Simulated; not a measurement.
Band-structure calculation, with input and output: Cd2SeS (part 2 of 2)

Cd2SeS (P3m1, 4 atoms in the cell); DFT, HSE06, plane waves, PAW, no spin polarisation; cutoff 420 eV, 6×6×4 k-mesh, fixed occupations. The structure derives from a Materials Project entry. The geometry comes from this level: r2SCAN (a point of a series of strains). It belongs to a series of runs on one base structure; here: epitaxial_xy strain +1.5%.

Geometry of the input (Å; fractional positions):
```
4.3148  0.0000  0.0000
-2.1574  3.7367  0.0000
0.0000  0.0000  6.8293
Cd 0.0000  0.0000  0.4926
Cd 0.3333  0.6667  0.0139
Se 0.3333  0.6667  0.6230
S  0.0000  0.0000  0.1185
```

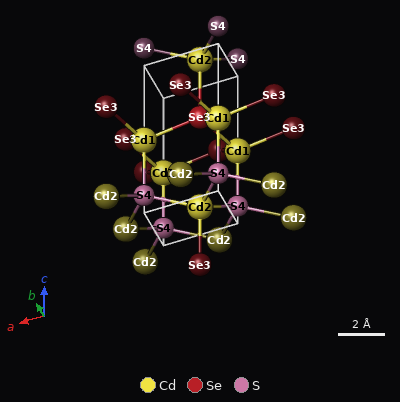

Fig. 1: The input geometry (ball-and-stick view of the cell of the calculation, seen at an oblique angle; neighbours outside the cell are drawn fainter; atoms are numbered from 1 in the order of the input).

### What the program printed, continued
```
SCF iter   1: F=—  HF=-22892.289513 eV  |F-HF|=—  |Δ(HF+E_count)|=         —  Δρ=6.31e-3  dr2=3.51e-2  ethr=5.87e-7  ⟨swp⟩=8.2  Hψ=4474  notcnv=0
preconditioner: auto → none  [insulator: Δε(μ)=1.674 eV  Ē_g=12.961 eV  n_scr=22 (ndim 8)  ℏωp=21.2 eV  f_vac=0.175]
SCF iter   2: F=—  HF=-22892.276460 eV  |F-HF|=—  |Δ(HF+E_count)|=   1.31e-2  Δρ=2.35e-3  dr2=4.29e-3  ethr=5.87e-7  ⟨swp⟩=4.1  Hψ=3457  notcnv=0
SCF iter   3: F=—  HF=-22892.293026 eV  |F-HF|=—  |Δ(HF+E_count)|=   1.66e-2  Δρ=1.61e-3  dr2=1.89e-3  ethr=5.87e-7  ⟨swp⟩=4.0  Hψ=3275  notcnv=0
SCF iter   4: F=—  HF=-22892.292654 eV  |F-HF|=—  |Δ(HF+E_count)|=   3.71e-4  Δρ=4.74e-4  dr2=1.67e-4  ethr=5.87e-7  ⟨swp⟩=3.0  Hψ=2599  notcnv=0
SCF iter   5: F=—  HF=-22892.292969 eV  |F-HF|=—  |Δ(HF+E_count)|=   3.15e-4  Δρ=1.87e-4  dr2=5.90e-5  ethr=2.06e-7  ⟨swp⟩=3.9  Hψ=2347  notcnv=0
SCF iter   6: F=—  HF=-22892.292955 eV  |F-HF|=—  |Δ(HF+E_count)|=   1.46e-5  Δρ=5.09e-5  dr2=1.24e-5  ethr=8.93e-8  ⟨swp⟩=3.1  Hψ=2280  notcnv=0
SCF iter   7: F=-22892.292952 eV  HF=-22892.292952 eV  |F-HF|=9.74e-8  |Δ(HF+E_count)|=   2.66e-6  Δρ=1.27e-5  dr2=3.78e-6  ethr=1.42e-8  ⟨swp⟩=3.2  Hψ=2148  notcnv=0
SCF 2 stopped early in 7 iterations: F = -22892.292952 eV  dr2 = 3.78e-6
  Residual-converged pass: ⟨swp⟩=3.9  Hψ=2531  notcnv=0  max |occ|·‖R‖ = 6.6e-6 eV (tolerance 6.7e-6 eV)  dr2=3.78e-6  dr2_onsite=8.34e-9  max |Δocc| = 0.0e0
  greatest PAW one-centre occupation: 1.001 electrons in one spin orbital (limit 2), on the Cd atom at site 1 (counted from 0), in its partial waves of l = 1
hybrid outer 1: dexx = +1.935e-2 eV, tail = 9.01e-5 eV
Exchange kernel: α = 0.2500, screened, ω = 0.2079 Å⁻¹, Wigner–Seitz truncation, v(0) = 1046.8800 eV·Å³, q-mesh 6×6×4, nearest image of the exchange supercell L = 25.89 Å, pair-density grid 20×20×30, without the augmentation charges, whose exchange is taken in its separable form by FFT convolution over the k-point mesh (sized by the pseudopotential files, 25×25×48 at the most), smooth part of the exact exchange by density-matrix convolution
Frozen-core exchange: fock
SCF iter   1: F=—  HF=-22892.293199 eV  |F-HF|=—  |Δ(HF+E_count)|=         —  Δρ=4.88e-5  dr2=7.61e-7  ethr=7.27e-7  ⟨swp⟩=3.0  Hψ=2067  notcnv=0
preconditioner: auto → none  [insulator: Δε(μ)=1.715 eV  Ē_g=12.910 eV  n_scr=22 (ndim 8)  ℏωp=21.2 eV  f_vac=0.178]
SCF iter   2: F=—  HF=-22892.293199 eV  |F-HF|=—  |Δ(HF+E_count)|=   2.72e-7  Δρ=1.82e-5  dr2=2.55e-7  ethr=1.12e-9  ⟨swp⟩=4.0  Hψ=3053  notcnv=0
SCF iter   3: F=—  HF=-22892.293199 eV  |F-HF|=—  |Δ(HF+E_count)|=   4.14e-8  Δρ=8.77e-6  dr2=8.00e-8  ethr=3.08e-10  ⟨swp⟩=3.0  Hψ=2233  notcnv=0
SCF iter   4: F=—  HF=-22892.293199 eV  |F-HF|=—  |Δ(HF+E_count)|=   3.42e-7  Δρ=3.90e-6  dr2=1.99e-8  ethr=4.24e-11  ⟨swp⟩=5.3  Hψ=2932  notcnv=0  defer=2
SCF iter   5: F=-22892.293199 eV  HF=-22892.293199 eV  |F-HF|=4.79e-9  |Δ(HF+E_count)|=   3.93e-9  Δρ=1.53e-6  dr2=4.54e-9  ethr=2.78e-11  ⟨swp⟩=3.3  Hψ=2228  notcnv=0
SCF 3 converged in 5 iterations: F = -22892.293199 eV  dr2 = 4.54e-9
  Residual-converged pass: ⟨swp⟩=3.0  Hψ=2287  notcnv=0  max |occ|·‖R‖ = 6.0e-7 eV (tolerance 6.3e-7 eV)  dr2=4.62e-9  dr2_onsite=1.08e-9  max |Δocc| = 0.0e0
hybrid outer 2: dexx = +6.618e-7 eV, tail = 6.24e-8 eV, Δε = 2.44e-3 eV (about 9.07e-5 eV left of the loop's levels), ΔF = 5.94e-3 eV/Å (tail 9.77e-4)
the search or the solves at the SCF's close seem to have found levels that the self-consistency loop had missed (the run counts 2). By its estimate they hold under 1e-12 electrons; where the run keeps them, the occupations were computed again with them
NSCF: frozen V_eff on 6 k-points
hybrid SCF converged: 2 outer / 12 inner (+3 warm-up), last move |dexx| = 6.62e-7 eV, tail = 6.24e-8 eV
Stability not checked: this state was not tested for a lower state beside it, because the functional holds exact exchange (a hybrid, or Hartree-Fock), whose exchange loop this test does not read (fock_operator; see scf.lower_state_search)
Free energy (F): -22892.293199 eV
Frozen-core exchange: fock
Harris-Foulkes:  -22892.293199 eV  (|F-HF|=4.79e-9)
Internal energy: -22892.293199 eV  (E = F + TS)
E sigma→0 (E₀):  -22892.293199 eV
Fermi energy:    6.129741 eV
--- Per-component energies (eV) ---
  E_band       = -1593.618635
  E_kinetic    = 1235.053618
  E_local      = -10749.268631  (includes V_loc(G=0)·N_el)
  E_nonlocal   = -499.078448
  E_hartree    = 5047.265720
  E_xc         = -442.984892
  E_vxc        = -498.759750  (∫ρ·V_xc dr)
  E_exx        = -256.139099  (= α·E_x^exact, valence–valence)
  E_paw        = -10543.566124  (= ΣΔE_a)
  E_vpaw       = -663.821859  (= ΣTr[D̂ρ^β])
  E_aug_tail   = -0.000578  (compensation charges beyond the density's cutoff)
  E_ewald      = -6681.206427
  E_core_change = -2.368339  (= ΣΔE_core)
  E_smearing   = -0.000000  (= −TS)
  E_closure    = -0.000000  (closes the sum)
  Σ components = -22892.293199   (vs F -22892.293199, Δ=0.00e0)
--- Forces (eV/Å), atoms counted from 1 ---
  atom   1  Cd    -0.00000000    -0.00000000    -0.00266776
  atom   2  Cd     0.00000000     0.00000000    -0.01069469
  atom   3  Se     0.00000000     0.00000000    -0.00274521
  atom   4  S      0.00000000    -0.00000000     0.01609409
  max |Σ_I F_I| component: 1.36e-5 eV/Å
--- Stress (GPa, compression-positive) ---
       -1.075047       0.000000       0.000000
        0.000000      -1.075047       0.000000
        0.000000       0.000000       0.252338
  P = ⅓ Tr σ = -0.6326 GPa (-6.326 kbar)
--- Band table (eV; the first three rows and the last of 24) ---
  k-point 0: bands = ["-100.4903", "-100.3791", "-60.2336", "-60.2171", "-60.2171", "-60.1129", "-60.1129", "-60.1005", "-43.8859", "-43.8848", "-43.8848", "-43.8811", "-43.8811", "-7.3296", "-6.9126", "-2.8821", "-2.8821", "-2.8469", "-2.7464", "-2.7464", "-2.5477", "-2.5477", "-2.4209", "-2.4209", "-2.0931", "1.6976", "5.1134", "5.1134", "6.0449", "6.1297", "6.1297", "7.8453", "9.3493", "13.1796", "13.1796", "13.9142"]
  k-point 1: bands = ["-100.4903", "-100.3791", "-60.2336", "-60.2171", "-60.2171", "-60.1129", "-60.1129", "-60.1005", "-43.8859", "-43.8848", "-43.8848", "-43.8811", "-43.8811", "-7.2678", "-6.9672", "-2.8799", "-2.8799", "-2.8005", "-2.7552", "-2.7552", "-2.5385", "-2.5385", "-2.4242", "-2.4242", "-2.2973", "2.2584", "5.0486", "5.1919", "5.1919", "6.0379", "6.0379", "8.7306", "9.4815", "13.2428", "13.2428", "13.2434"]
  k-point 2: bands = ["-100.4902", "-100.3791", "-60.2335", "-60.2171", "-60.2171", "-60.1129", "-60.1129", "-60.1004", "-43.8859", "-43.8848", "-43.8848", "-43.8811", "-43.8811", "-7.1511", "-7.0767", "-2.8773", "-2.8773", "-2.7643", "-2.7643", "-2.6669", "-2.5699", "-2.5289", "-2.5289", "-2.4281", "-2.4281", "3.4377", "3.6643", "5.2922", "5.2922", "5.9242", "5.9242", "9.3899", "9.6747", "12.8495", "13.4311", "13.4756"]
  k-point 23: bands = ["-100.4903", "-100.3792", "-60.2336", "-60.2172", "-60.2169", "-60.1130", "-60.1128", "-60.1005", "-43.8860", "-43.8848", "-43.8848", "-43.8810", "-43.8810", "-6.8930", "-6.7867", "-2.7514", "-2.7287", "-2.6936", "-2.6358", "-2.5546", "-2.5410", "-2.4736", "-2.4563", "-2.0169", "-1.9921", "1.8350", "1.9934", "3.4124", "3.7870", "4.8898", "5.1882", "11.2381", "11.2413", "12.8145", "12.9060", "13.3289"]
```

### File rho_z.tsv
```
# z_ang	rho[e/angstrom^3]
# format = dft-planar-average/11
# lattice	4.314759540	0.000000000	0.000000000
# lattice	-2.157379770	3.736691373	0.000000000
# lattice	0.000000000	0.000000000	6.829318625
# sites	4
# site	48	0.000000000	-0.000000000	3.364422712
# site	48	0.000000000	2.491127582	0.094801245
# site	34	0.000000000	2.491127582	4.254671314
# site	16	0.000000000	-0.000000000	0.809087543
0.000000	1.355745e0
0.142277	1.431014e0
0.284555	1.308287e0
0.426832	1.051290e0
0.569110	7.659773e-1
0.711387	5.367776e-1
0.853665	3.934340e-1
0.995942	3.176970e-1
1.138220	2.742834e-1
1.280497	2.369970e-1
1.422775	1.966634e-1
1.565052	1.555130e-1
1.707330	1.197383e-1
1.849607	9.307898e-2
1.991885	7.622004e-2
2.134162	6.887706e-2
2.276440	7.268869e-2
2.418717	9.366566e-2
2.560994	1.481029e-1
2.703272	2.663779e-1
2.845549	4.768503e-1
2.987827	7.733515e-1
3.130104	1.092781e0
3.272382	1.331252e0
3.414659	1.397744e0
3.556937	1.285103e0
3.699214	1.092586e0
3.841492	9.760855e-1
3.983769	1.049921e0
4.126047	1.246707e0
4.268324	1.307065e0
4.410602	1.077782e0
4.552879	7.110055e-1
4.695157	4.203711e-1
4.837434	2.573296e-1
4.979711	1.759758e-1
5.121989	1.319231e-1
5.264266	1.022407e-1
5.406544	8.114691e-2
5.548821	6.861022e-2
5.691099	6.423293e-2
5.833376	7.031470e-2
5.975654	9.291435e-2
6.117931	1.486063e-1
6.260209	2.676703e-1
6.402486	4.795521e-1
6.544764	7.796222e-1
6.687041	1.106691e0
```

### File v_z.tsv
```
# z_ang	v_es[eV]	v_tot[eV]
# format = dft-planar-average/11
# xc	hse06
# density_cutoff_ev	1680
# datasets	Cd=:simpson_from_first_knot:soft:fock:shift=0	Se=:simpson_from_first_knot:soft:fock:shift=0	S=:simpson_from_first_knot:soft:fock:shift=0
# lattice	4.314759540	0.000000000	0.000000000
# lattice	-2.157379770	3.736691373	0.000000000
# lattice	0.000000000	0.000000000	6.829318625
# sites	4
# site	48	0.000000000	-0.000000000	3.364422712
# site	48	0.000000000	2.491127582	0.094801245
# site	34	0.000000000	2.491127582	4.254671314
# site	16	0.000000000	-0.000000000	0.809087543
0.000000	2.948716e0	-6.149656e0
0.142277	1.775830e0	-7.669612e0
0.284555	7.440528e-1	-8.858524e0
0.426832	2.087568e-1	-9.405478e0
0.569110	2.929789e-1	-9.227678e0
0.711387	8.819643e-1	-8.394987e0
0.853665	1.840707e0	-7.032157e0
0.995942	3.050173e0	-5.280526e0
1.138220	4.393938e0	-3.346418e0
1.280497	5.873345e0	-1.322577e0
1.422775	7.508526e0	8.119698e-1
1.565052	8.996163e0	2.798595e0
1.707330	9.987848e0	4.294314e0
1.849607	1.046524e1	5.155217e0
1.991885	1.058525e1	5.378372e0
2.134162	1.042329e1	5.212835e0
2.276440	9.989458e0	4.949443e0
2.418717	9.209969e0	4.087017e0
2.560994	8.157132e0	2.482245e0
2.703272	7.047051e0	6.848583e-1
2.845549	6.014985e0	-1.080501e0
2.987827	5.078985e0	-2.714499e0
3.130104	4.214741e0	-4.204144e0
3.272382	3.350474e0	-5.577211e0
3.414659	2.416721e0	-6.868296e0
3.556937	1.691703e0	-7.784492e0
3.699214	1.499920e0	-8.018339e0
3.841492	1.829511e0	-7.641017e0
3.983769	2.518433e0	-6.809835e0
4.126047	3.437620e0	-5.647408e0
4.268324	4.439777e0	-4.290698e0
4.410602	5.318857e0	-2.996157e0
4.552879	5.989714e0	-1.867413e0
4.695157	6.604192e0	-7.676860e-1
4.837434	7.346566e0	4.781451e-1
4.979711	8.346742e0	1.970721e0
5.121989	9.487829e0	3.597803e0
5.264266	1.035028e1	4.881864e0
5.406544	1.073180e1	5.496421e0
5.548821	1.077887e1	5.655665e0
5.691099	1.057229e1	5.555382e0
5.833376	1.011204e1	5.174003e0
5.975654	9.315010e0	4.166244e0
6.117931	8.241592e0	2.520580e0
6.260209	7.099240e0	6.622138e-1
6.402486	6.017331e0	-1.176148e0
6.544764	5.002997e0	-2.919223e0
6.687041	4.012201e0	-4.560335e0
```

### Results in brief

- outcome: converged
- space group (tolerance 0.01 Å): P3m1 (156)
- electrons treated: 62
- free energy: −22892.2932 eV
- Fermi energy: 6.130 eV
- gap on the k-point mesh: 1.72 eV
- pressure: −0.63 GPa
- largest force (length of the vector): 0.016 eV/Å
- hardware: 4 threads of Arm Neoverse V1, 24 GiB of memory available, shared host
- wall time: 2.2 min (CPU time 7.8 min)
- peak memory: 3.5 GiB

Warnings of the run: the exchange loop's threshold is looser than advised for the stress; the SCF threshold is looser than advised for the printed stress.
